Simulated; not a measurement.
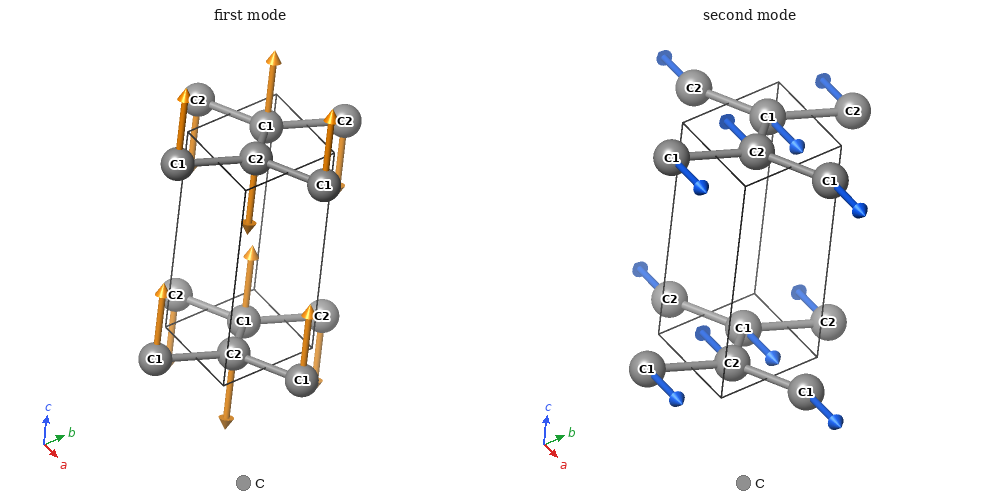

The system is C (P6/mmm, No. 191; 2 atoms in the cell); the picture shows the reference structure; its two panels give the patterns of the first and the second mode as arrows. 
- The energy is mapped over two normal modes frozen in (zone-centre modes of the 2-atom cell of this scan).
- The first coordinate is: amplitude of mode 4 (875 cm⁻¹), largest displacement; the second: amplitude of mode 5 (1586 cm⁻¹), largest displacement.
- Nothing is relaxed (the cell and all other modes fixed).
- Grid: 7 × 7 points; 16 points were computed and 33 follow by symmetry.
- Points are written as (first, second).
- All energies are given in eV per cell relative to the lowest grid point.
- All numbers below come from DFT PBEsol+D3(BJ), scalar-relativistic, plane waves, PAW. Settings: cutoff 520 eV, k-mesh 21×21×12 in the order of the run's cell vectors, gaussian smearing 0.15 eV, no spin polarisation.

Its coordinates:

```yaml
crystal:
  lattice:
    - [2.45766, 0.00000, 0.00000]
    - [-1.22883, 2.12839, 0.00000]
    - [0.00000, 0.00000, 3.52948]
  atoms:
    - { symbol: C, position: [0.33333, 0.66667, 0.00000] }
    - { symbol: C, position: [0.66667, 0.33333, 0.00000] }
```

Range: amplitude of mode 4 (875 cm⁻¹), largest displacement from −0.094 to 0.094 Å; amplitude of mode 5 (1586 cm⁻¹), largest displacement from −0.06 to 0.06 Å.

Q: What will the energy surface look like?

A: The lowest grid point is at (0.000 Å, 0.00 Å). No other kind of well shows on this grid. The highest grid point, (−0.094 Å, −0.06 Å), lies 0.668 eV above the lowest.

```csv
"second ↓, first →",−0.094,−0.063,−0.031,0.000,0.031,0.063,0.094
0.06,0.668,0.517,0.426,0.396,0.426,0.517,0.668
0.04,0.464,0.304,0.208,0.176,0.208,0.304,0.464
0.02,0.341,0.176,0.077,0.044,0.077,0.176,0.341
0.00,0.300,0.133,0.033,0.000,0.033,0.133,0.300
−0.02,0.341,0.176,0.077,0.044,0.077,0.176,0.341
−0.04,0.464,0.304,0.208,0.176,0.208,0.304,0.464
−0.06,0.668,0.517,0.426,0.396,0.426,0.517,0.668
```

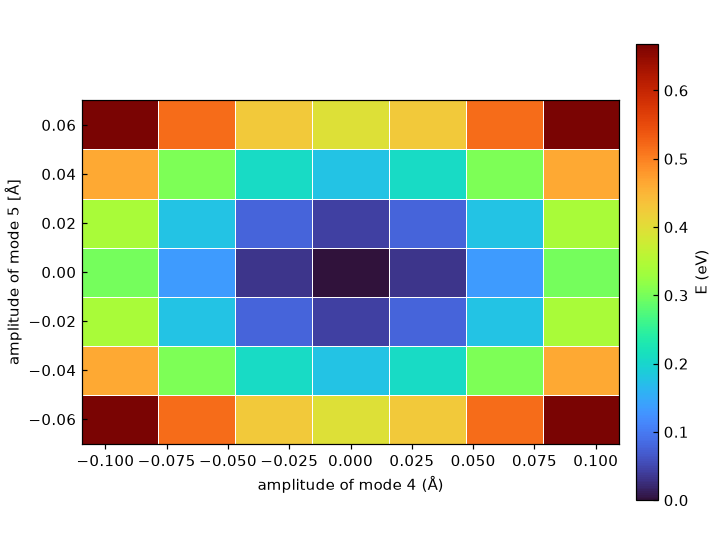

The picture shows one coloured cell a grid point.

Each point was launched as `dft run input.yaml --threads 1 --pin off --max-ram 2048MiB --backend cpu --events-out ev --progress --plain --runs-dir out`. The whole map (16 points run) took 13 min on 1 thread of Arm Neoverse N1, with other jobs on the host.

PAW datasets: the set soft_1.
